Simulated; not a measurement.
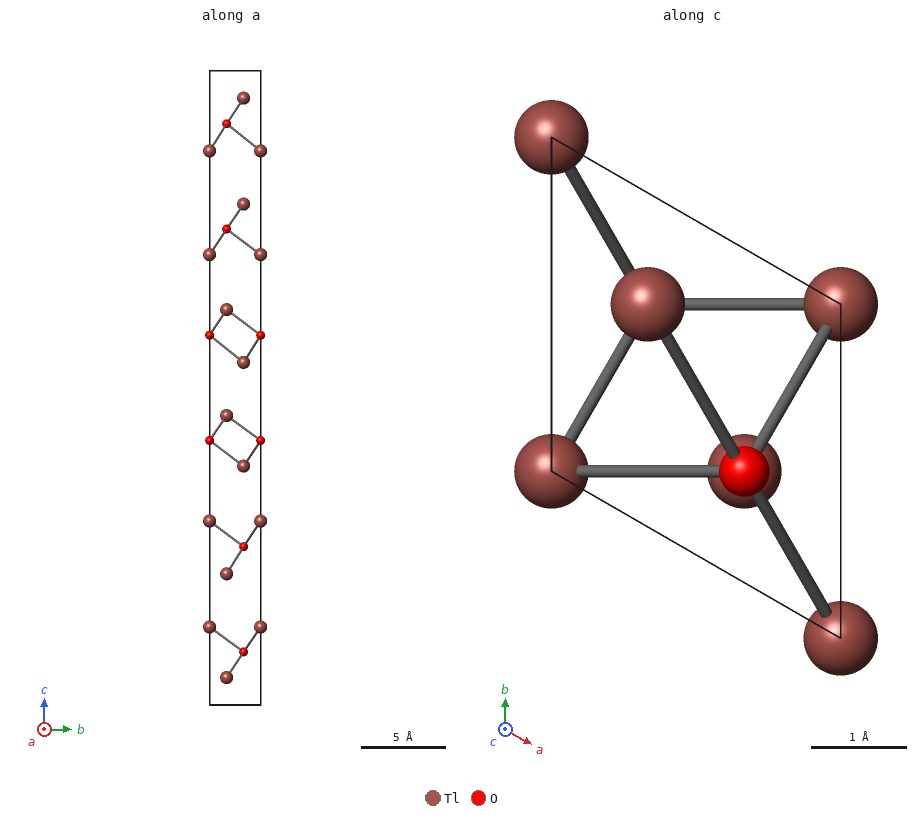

The figure gives a ball-and-stick picture of the atoms, viewed along the a axis and along the c axis. One conventional unit cell is framed, with atoms on its boundary repeated.

Tl2O, space group R3m (No. 160), a = 3.52 Å, b = 3.52 Å, c = 37.84 Å, α = 90.00°, β = 90.00°, γ = 120.00°.

Calculation details: DFT PBEsol, scalar-relativistic, plane waves, PAW; a kinetic-energy cutoff of 420 eV, k-points about 0.17 Å⁻¹ apart, Gaussian smearing of 0.03 eV, no spin polarisation.

What does the calculation say: metal or gapped?

A semiconductor at this level, with a gap of 0.36 eV on the k-mesh (the true edges may lie between mesh points, so the gap can be somewhat smaller).

Would the cell expand or shrink if it could?

The computed pressure is -1.3 GPa (stretched: it would shrink). The stress isn't hydrostatic: its largest component is 2.1 GPa in size.

Provenance: a structure as deposited in the Crystallography Open Database. The cell was then strained or its atoms displaced on purpose. It was run through an electronic-structure code as a DFT input.

At this level of theory the cell isn't at rest (forces up to 0.7 eV/Å), so its distances can differ from those at equilibrium, the more so the softer the solid.

Timing: the PBEsol single point behind this (6 atoms in its input) took 73 s (wall time) on 2 threads (processor not recorded). The command was `dft run input.yaml --threads 2 --pin off --max-ram 2560MiB --backend cpu --events-out ev --progress --plain --runs-dir out`. The program was a development build.
